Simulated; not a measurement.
AgF, space group Fm-3m (No. 225), a = 4.920 Å, b = 4.920 Å, c = 4.920 Å, α = 90.00°, β = 90.00°, γ = 90.00°

```json
{"site": "Ag", "Wyckoff": "4a", "x": "0.0000", "y": "0.0000", "z": "0.0000"}
{"site": "F", "Wyckoff": "4b", "x": "0.5000", "y": "0.0000", "z": "0.0000"}
```

Source: a calculation's input that goes back to an entry of the Crystallography Open Database (an earlier step may have relaxed or displaced it).

Question: Describe the coordination of Ag.

Answer: AgF6: an essentially ideal octahedron (coordination number 6, S = 0.00; next best trigonal prism, S = 16.7). Bonds: 6 × Ag–F 2.46 Å. The next neighbour, not counted, lies at 3.48 Å.

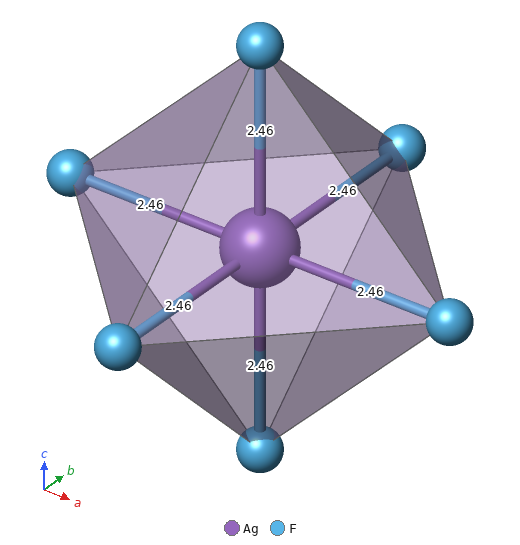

The polyhedron about Ag. Shape measures S are computed against regular polyhedra or, for capped shapes, the nearer of the equal-edge and equal-bond forms.

Run time: the calculation behind this (2 atoms in its input) took 20 s on one thread of Intel Xeon Platinum 8259CL (Skylake/Cascade Lake). The host was shared with other jobs. The program was a development build.
